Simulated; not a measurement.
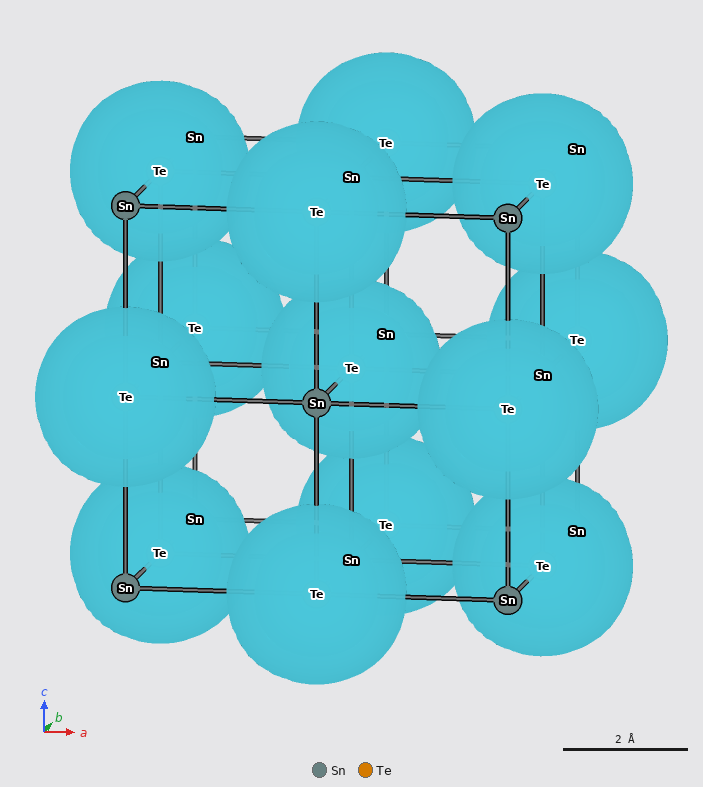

Figure. SnTe. Isosurface of the electron localisation function at 0.55 (cyan), seen slightly off an axis. Only the valence region is drawn (cores and ρ < 0.01 e/Å³ removed). Sticks mark near contacts.

Space group Fm-3m.

All numbers below come from an electronic-structure code, DFT PBEsol, scalar-relativistic, plane waves, PAW.

Core electrons are frozen (PAW), and the valence fields are smoothed inside the atomic spheres.

Input

```
crystal:
  lattice:
    - [0.0, 3.15085, 3.15085]
    - [3.15085, 0.0, 3.15085]
    - [3.15085, 3.15085, 0.0]
  atoms:
    - { symbol: Sn, position: [0.0, 0.0, 0.0] }
    - { symbol: Te, position: [0.5, 0.5, 0.5] }
basis:
  ecutwfc: 420
kpoints:
  mp_grid: { grid: [10, 10, 10] }
hamiltonian:
  xc: pbesol
scf:
  occupations: { method: gaussian, width: 0.01 }
output:
  forces: true
  stress: true
  eigenvalues: true
  write_density: true
  write_potential: true
  elf: true
  volumetric_format: npy
relax:
  adjacent_minimum: "off"
  f_tol: 0.005
  max_steps: 80
  cell: { stress_tol: 0.05 }
```

Run with:

```sh
dft run input.yaml --threads 1 --pin off --max-ram 2560MiB --backend cpu --events-out ev --progress --plain --runs-dir out
```

Below, planes, directions and counts refer to the conventional cell (a = 6.29 Å, b = 6.29 Å, c = 6.29 Å, α = 90.00°, β = 90.00°, γ = 90.00°).

The fields are those of the run's last geometry, not of the input's.

**Identify the bonds, lone pairs and shells in this picture.**

The ELF exceeds this value in four regions wrapped around Te (the valence shell of each), counted in one cell of 8 atoms. Any copies at cell faces, edges or corners count once. Along the contacts the grid gives the following. Sn–Te (3.14 Å): the ELF peaks at about 0.65 in the valence shell of Te, 1.3 Å from its nucleus, and drops to about 0.35 between the two atoms.
